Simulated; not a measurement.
# Ta2O5: a changed input and its effect

System: Ta2O5 (I422, 7 atoms in the cell).
Method of run A: DFT, PBEsol, plane waves, PAW, PAW set soft_1, no spin polarisation.

The structure derives from a Materials Project entry. Text and figures count atoms from 1; the logs count them from 0 in places.

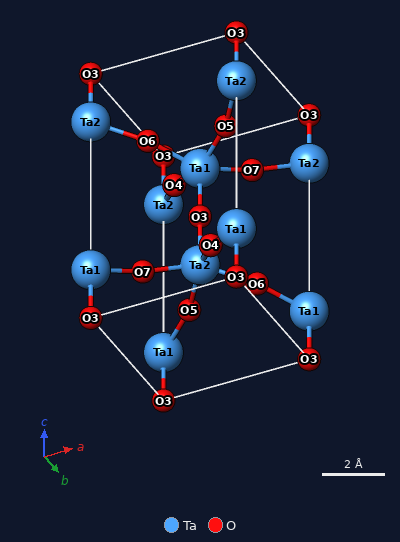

Fig. 1: The input geometry (ball-and-stick view of the cell 2 times as large as that of the calculation, set on its symmetry axes, seen at an oblique angle; atoms are numbered from 1 in the order of the input). An atom can appear more than once, as a periodic image. Near neighbours in the periodic cell (some may lie outside the picture): Ta has 5 O at 1.90 to 1.95 Å; O has 2 Ta at 1.90 to 1.95 Å.

Input file, run A:
```yaml
crystal:
  lattice:
    - [-2.6415249913, 2.6415249913, 4.8088646817]
    - [2.6415249913, -2.6415249913, 4.8088646817]
    - [2.6415249913, 2.6415249913, -4.8088646817]
  atoms:
    - { symbol: Ta, position: [0.1972463128, 0.1972463128, 0.0] }
    - { symbol: Ta, position: [0.8027536872, 0.8027536872, 0.0] }
    - { symbol: O, position: [0.0, 0.0, 0.0] }
    - { symbol: O, position: [0.4656019831, -0.0343980169, -0.0687960339] }
    - { symbol: O, position: [0.0343980169, 0.5343980169, 0.0687960339] }
    - { symbol: O, position: [-0.0343980169, 0.0343980169, 0.5] }
    - { symbol: O, position: [0.5343980169, 0.4656019831, 0.5] }
basis:
  ecutwfc: 520.0
kpoints:
  mp_grid: { grid: [10, 10, 10] }
hamiltonian:
  xc: pbesol
  pseudopotentials: { kind: paw, paw: { folder: soft_1 } }
scf:
  occupations: { method: gaussian, width: 0.05 }
output:
  forces: true
  eigenvalues: true
  stress: true
```

Launched with:
```bash
dft run input.yaml --threads 2 --pin off --max-ram 4096MiB --backend cpu --events-out ev --progress --plain --runs-dir out
```

Hardware: 2 threads of Arm Neoverse N1, 98 GiB of memory available, shared host.

Output, shortened to warnings, some set-up lines, iterations and results (run A):
```
Warning: [file] the record states the generating functional pbe (its physics header spells it `PBE`), which answers neither for hamiltonian.xc's functional nor for the pbesol family's — results may be inconsistent (PPs are generated against a specific XC)
Warning: [file] the record states the generating functional pbe (its physics header spells it `PBE`), which answers neither for hamiltonian.xc's functional nor for the pbesol family's — results may be inconsistent (PPs are generated against a specific XC)
Basis set: ecut = 520 eV, 3593 PW (Γ), exchange–correlation on 96×96×96 points (8 copies of the dense FFT grid, shifted against one another)
Symmetry: 8 space group operations
k-points: 102 of 1000 (time reversal used)
Initial density: superposition of atomic densities (chi_scale 0.1, normalization cell, long waves kept (reshape's long-wave potential 0.00 eV rms))
[...]
SCF iter   1: F=—  HF=-22426.320377 eV  |F-HF|=—  |Δ(HF+E_count)|=         —  Δρ=5.44e-2  dr2=4.20e0  ethr=3.10e-3  ⟨swp⟩=5.5  Hψ=13716  notcnv=0  defer=1
SCF iter   2: F=—  HF=-22425.590766 eV  |F-HF|=—  |Δ(HF+E_count)|=   7.30e-1  Δρ=3.16e-2  dr2=1.05e0  ethr=3.10e-3  ⟨swp⟩=2.0  Hψ=6750  notcnv=0  defer=211
SCF iter   3: F=—  HF=-22425.415751 eV  |F-HF|=—  |Δ(HF+E_count)|=   1.75e-1  Δρ=1.44e-2  dr2=4.25e-1  ethr=1.87e-3  ⟨swp⟩=2.0  Hψ=5348  notcnv=0  defer=109
SCF iter   4: F=—  HF=-22425.334601 eV  |F-HF|=—  |Δ(HF+E_count)|=   8.12e-2  Δρ=3.20e-3  dr2=2.59e-2  ethr=7.60e-4  ⟨swp⟩=2.9  Hψ=6653  notcnv=0  defer=166
SCF iter   5: F=—  HF=-22425.353223 eV  |F-HF|=—  |Δ(HF+E_count)|=   1.86e-2  Δρ=1.99e-3  dr2=6.25e-3  ethr=4.63e-5  ⟨swp⟩=2.0  Hψ=5501  notcnv=0  defer=173
SCF iter   6: F=—  HF=-22425.357618 eV  |F-HF|=—  |Δ(HF+E_count)|=   4.39e-3  Δρ=1.60e-3  dr2=3.15e-3  ethr=1.12e-5  ⟨swp⟩=2.0  Hψ=5699  notcnv=0  defer=71
SCF iter   7: F=—  HF=-22425.359082 eV  |F-HF|=—  |Δ(HF+E_count)|=   1.46e-3  Δρ=4.53e-4  dr2=2.95e-4  ethr=5.62e-6  ⟨swp⟩=2.0  Hψ=5534  notcnv=0  defer=71
SCF iter   8: F=—  HF=-22425.359567 eV  |F-HF|=—  |Δ(HF+E_count)|=   4.85e-4  Δρ=8.90e-5  dr2=1.14e-5  ethr=5.27e-7  ⟨swp⟩=2.0  Hψ=5498  notcnv=0  defer=71
SCF iter   9: F=—  HF=-22425.359707 eV  |F-HF|=—  |Δ(HF+E_count)|=   1.39e-4  Δρ=8.39e-6  dr2=1.99e-7  ethr=2.03e-8  ⟨swp⟩=2.0  Hψ=5310  notcnv=0  defer=71
SCF iter  10: F=-22425.359708 eV  HF=-22425.359707 eV  |F-HF|=5.55e-8  |Δ(HF+E_count)|=   8.01e-7  Δρ=2.18e-6  dr2=1.39e-8  ethr=1.79e-10  ⟨swp⟩=9.7  Hψ=15583  notcnv=0
SCF 1 converged in 10 iterations: F = -22425.359708 eV  dr2 = 1.39e-8
SCF converged after 10 iterations
Free energy (F): -22425.359708 eV
Harris-Foulkes:  -22425.359707 eV  (|F-HF|=5.55e-8)
Internal energy: -22425.359708 eV  (E = F + TS)
E sigma→0 (E₀):  -22425.359708 eV
Fermi energy:    4.756940 eV
--- Per-component energies (eV) ---
  E_band       = -748.247652
  E_kinetic    = 1604.660142
  E_local      = -5672.851059  (includes V_loc(G=0)·N_el)
  E_nonlocal   = 250.105740
  E_hartree    = 2202.373269
  E_xc         = -982.110025
  E_vxc        = -908.376216  (∫ρ·V_xc dr)
  E_paw        = -17147.820434  (= ΣΔE_a)
  E_vpaw       = -426.533492  (= ΣTr[D̂ρ^β])
  E_aug_tail   = 0.001167  (compensation charges beyond the density's cutoff)
  E_ewald      = -2680.322373
  E_core_change = 0.603865  (= ΣΔE_core)
  E_smearing   = -0.000000  (= −TS)
  E_closure    = 0.000000  (closes the sum)
  Σ components = -22425.359708   (vs F -22425.359708, Δ=0.00e0)
--- Forces (eV/Å), atoms counted from 1 ---
  atom   1  Ta     0.00000000     0.00000000     0.32915579
  atom   2  Ta     0.00000000    -0.00000000    -0.32915579
  atom   3  O      0.00000000     0.00000000    -0.00000000
  atom   4  O      0.14128747     0.14128747     0.00000000
  atom   5  O     -0.14128747    -0.14128747    -0.00000000
  atom   6  O     -0.14128747     0.14128747     0.00000000
  atom   7  O      0.14128747    -0.14128747    -0.00000000
  max |Σ_I F_I| component: 2.78e-17 eV/Å
--- Stress (GPa, compression-positive) ---
       -7.756643       0.000000       0.000000
        0.000000      -7.756643      -0.000000
        0.000000      -0.000000      -3.246066
  P = ⅓ Tr σ = -6.2531 GPa (-62.531 kbar)
```

For run B the input was changed thus:
```diff
-  mp_grid: { grid: [10, 10, 10] }
+  mp_grid: { grid: [8, 8, 8] }
-  xc: pbesol
+  xc: pbe
```

How does run B compare with run A?

The total energies belong to different methods, so their difference says nothing on which is more stable or more accurate. The gap on the mesh goes from 1.97 to 2.05 eV. The pressure goes from −6.25 to −2.95 GPa. The largest force goes from 0.329 to 0.366 eV/Å. The functional changes from PBEsol to PBE. The number of SCF iterations is the same. The irreducible k-points go from 102 to 59. On the same kind of shared host run B took about 0.56 times as long.

Output, shortened to warnings, some set-up lines, iterations and results (run B):
```
Basis set: ecut = 520 eV, 3593 PW (Γ), exchange–correlation on 96×96×96 points (8 copies of the dense FFT grid, shifted against one another)
Symmetry: 8 space group operations
k-points: 59 of 512 (time reversal used)
Initial density: superposition of atomic densities (chi_scale 0.1, normalization cell, long waves kept (reshape's long-wave potential 0.00 eV rms))
[...]
SCF iter   1: F=—  HF=-22711.755181 eV  |F-HF|=—  |Δ(HF+E_count)|=         —  Δρ=6.33e-2  dr2=5.74e0  ethr=3.10e-3  ⟨swp⟩=5.4  Hψ=7967  notcnv=0
SCF iter   2: F=—  HF=-22710.747155 eV  |F-HF|=—  |Δ(HF+E_count)|=    1.01e0  Δρ=3.51e-2  dr2=1.22e0  ethr=3.10e-3  ⟨swp⟩=2.0  Hψ=4009  notcnv=0  defer=119
SCF iter   3: F=—  HF=-22710.564400 eV  |F-HF|=—  |Δ(HF+E_count)|=   1.83e-1  Δρ=1.60e-2  dr2=4.89e-1  ethr=2.18e-3  ⟨swp⟩=2.0  Hψ=3127  notcnv=0  defer=60
SCF iter   4: F=—  HF=-22710.471821 eV  |F-HF|=—  |Δ(HF+E_count)|=   9.26e-2  Δρ=3.67e-3  dr2=2.86e-2  ethr=8.73e-4  ⟨swp⟩=2.9  Hψ=4149  notcnv=0  defer=100
SCF iter   5: F=—  HF=-22710.485239 eV  |F-HF|=—  |Δ(HF+E_count)|=   1.34e-2  Δρ=2.35e-3  dr2=8.36e-3  ethr=5.10e-5  ⟨swp⟩=2.0  Hψ=3243  notcnv=0  defer=41
SCF iter   6: F=—  HF=-22710.486858 eV  |F-HF|=—  |Δ(HF+E_count)|=   1.62e-3  Δρ=1.30e-3  dr2=2.31e-3  ethr=1.49e-5  ⟨swp⟩=2.0  Hψ=3290  notcnv=0  defer=41
SCF iter   7: F=—  HF=-22710.487866 eV  |F-HF|=—  |Δ(HF+E_count)|=   1.01e-3  Δρ=3.45e-4  dr2=1.94e-4  ethr=4.13e-6  ⟨swp⟩=2.0  Hψ=3200  notcnv=0  defer=41
SCF iter   8: F=—  HF=-22710.488042 eV  |F-HF|=—  |Δ(HF+E_count)|=   1.77e-4  Δρ=6.05e-5  dr2=6.16e-6  ethr=3.47e-7  ⟨swp⟩=2.0  Hψ=2949  notcnv=0  defer=41
SCF iter   9: F=—  HF=-22710.488148 eV  |F-HF|=—  |Δ(HF+E_count)|=   1.05e-4  Δρ=7.81e-6  dr2=1.83e-7  ethr=1.10e-8  ⟨swp⟩=2.0  Hψ=3044  notcnv=0  defer=41
SCF iter  10: F=-22710.488148 eV  HF=-22710.488148 eV  |F-HF|=1.10e-8  |Δ(HF+E_count)|=   1.54e-7  Δρ=2.28e-6  dr2=1.31e-8  ethr=1.79e-10  ⟨swp⟩=8.9  Hψ=8440  notcnv=0
SCF 1 converged in 10 iterations: F = -22710.488148 eV  dr2 = 1.31e-8
SCF converged after 10 iterations
Free energy (F): -22710.488148 eV
Harris-Foulkes:  -22710.488148 eV  (|F-HF|=1.10e-8)
Internal energy: -22710.488148 eV  (E = F + TS)
E sigma→0 (E₀):  -22710.488148 eV
Fermi energy:    4.909220 eV
--- Per-component energies (eV) ---
  E_band       = -742.859336
  E_kinetic    = 1608.424694
  E_local      = -5673.718356  (includes V_loc(G=0)·N_el)
  E_nonlocal   = 244.174460
  E_hartree    = 2207.748143
  E_xc         = -992.984600
  E_vxc        = -913.678619  (∫ρ·V_xc dr)
  E_paw        = -17423.811278  (= ΣΔE_a)
  E_vpaw       = -423.558711  (= ΣTr[D̂ρ^β])
  E_aug_tail   = 0.001164  (compensation charges beyond the density's cutoff)
  E_ewald      = -2680.322373
  E_smearing   = -0.000000  (= −TS)
  E_closure    = -0.000000  (closes the sum)
  Σ components = -22710.488148   (vs F -22710.488148, Δ=0.00e0)
--- Forces (eV/Å), atoms counted from 1 ---
  atom   1  Ta     0.00000000     0.00000000     0.36596249
  atom   2  Ta     0.00000000    -0.00000000    -0.36596249
  atom   3  O      0.00000000     0.00000000     0.00000000
  atom   4  O      0.08837234     0.08837234     0.00000000
  atom   5  O     -0.08837234    -0.08837234    -0.00000000
  atom   6  O     -0.08837234     0.08837234    -0.00000000
  atom   7  O      0.08837234    -0.08837234    -0.00000000
  max |Σ_I F_I| component: 2.17e-19 eV/Å
--- Stress (GPa, compression-positive) ---
       -4.047141       0.000000       0.000000
        0.000000      -4.047141      -0.000000
        0.000000      -0.000000      -0.751133
  P = ⅓ Tr σ = -2.9485 GPa (-29.485 kbar)
```

The two runs side by side:

| quantity | run A | run B |
| --- | --- | --- |
| outcome | converged | converged |
| free energy per atom (eV) | −3203.6228 | −3244.3554 |
| gap on the mesh (eV) | 1.97 | 2.05 |
| pressure (GPa) | −6.25 | −2.95 |
| largest force (eV/Å) | 0.329 | 0.366 |
| SCF iterations | 10 | 10 |
| irreducible k-points | 102 | 59 |
| plane waves at Γ | 3593 | 3593 |
| wall time (shared host) | 53 s | 30 s |

For both runs: Spin–orbit coupling is left out, which matters for Ta. For run A: Warnings: the PAW datasets were made with another functional.
